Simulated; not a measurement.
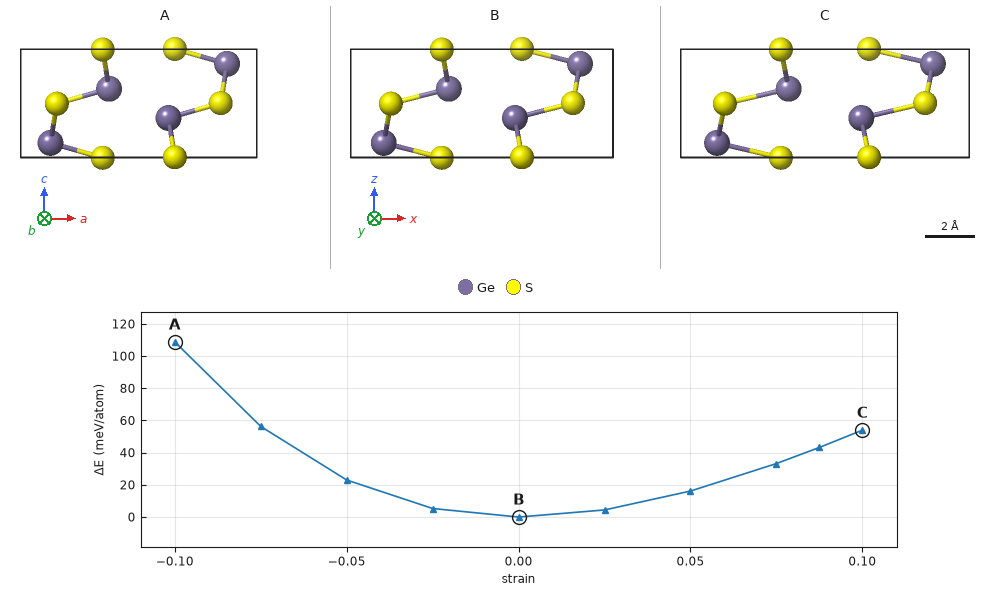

A scan of a crystal of GeS (Pnma): the cell is strained along x alone, with the atoms kept at their fractional coordinates. x, y and z are the Cartesian axes of the input. The lettered frames are marked on the plot. A ball-and-stick model of the cell of the calculation, repeated 1 × 1 × 1 with one cell outlined, seen along the b axis.

These are results of an electronic-structure code, DFT PBE, scalar-relativistic, plane waves, PAW, not measurements. (plane-wave cutoff 420 eV; k-point mesh 4 × 8 × 6; occupations gaussian; smearing width 0.05 eV; no spin polarisation). Energies (free energies at the smearing named) are counted from the relaxed crystal.

**Describe the profile.**

The lowest computed point lies at the strain 0.00 (0.0 meV/atom). The distortion keeps the space group Pnma. At the strain −0.10 the cell of the drawing goes a 10.781 → 9.702 Å.

Cost: 10 of the runs behind this (PBE single point; inputs of 8 atoms) took 12 to 20 s of wall time each (median 17 s), on 2 threads of Intel Xeon at 2.7 GHz. The hosts were shared with other jobs. The program was a development build.
